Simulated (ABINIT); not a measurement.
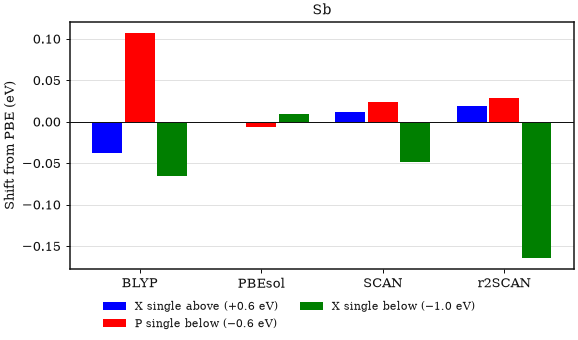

Levels near the Fermi level of Sb, space group I4/mmm (No. 139), 1 atom in the primitive cell (a = 3.153 Å, c = 5.424 Å (tetragonal axes)), a metal, by five methods on one cell, as shifts from PBE. Each level is counted from the Fermi level of its run and named by k point, degeneracy (spin aside) and side; the legend gives its PBE energy. In reduced coordinates of the cell that was run, X is (0, 0, 0.5) and P is (0.25, 0.25, 0.25).

Q: Which method departs most from PBE, and how?

A: r2SCAN: it moves X single above by +0.02 eV, P single below by +0.03 eV and X single below by −0.16 eV.

| method | X single above (eV) | P single below (eV) | X single below (eV) |
| --- | --- | --- | --- |
| BLYP | 0.55 | −0.51 | −1.09 |
| PBE | 0.59 | −0.62 | −1.03 |
| PBEsol | 0.59 | −0.62 | −1.02 |
| SCAN | 0.60 | −0.59 | −1.07 |
| r2SCAN | 0.61 | −0.59 | −1.19 |

Settings. BLYP: JTH PAW PBE v2.0, 12×12×12 k mesh, 517 eV cutoff, Fermi-Dirac smearing of 0.05 eV (ABINIT 10.8.3 (patched build)). PBE: JTH PAW PBE v2.0, 12×12×12 k mesh, 517 eV cutoff, Fermi-Dirac smearing of 0.05 eV (ABINIT 10.8.3 (patched build)). PBEsol: JTH PAW PBE v2.0, 12×12×12 k mesh, 517 eV cutoff, Fermi-Dirac smearing of 0.05 eV (ABINIT). SCAN: JTH PAW PBE v2.0, 12×12×12 k mesh, 517 eV cutoff, Fermi-Dirac smearing of 0.05 eV (ABINIT 10.8.3 (patched build)). r2SCAN: JTH PAW PBE v2.0, 12×12×12 k mesh, 517 eV cutoff, Fermi-Dirac smearing of 0.05 eV (ABINIT 10.8.3 (patched build)). No run carries moments or holds spin-orbit coupling.

Spin-orbit coupling is left out, which matters for Sb. This isn't the form of Sb at room conditions, which is rhombohedral. BLYP, PBEsol, SCAN and r2SCAN: the PAW data sets were made with another functional. The Fermi levels are those of this mesh and smearing.

Wall times: PBE single point, 58 s; PBEsol single point, 58 s; BLYP single point, 63 s; r2SCAN single point, 3.6 min; SCAN single point, 5.2 min. They ran on one thread of Intel Xeon Platinum 8259CL (Skylake/Cascade Lake). Launch command: `abinit run.abi > log 2>&1`. Each time covers all that its run computed. The hosts were shared with other jobs.
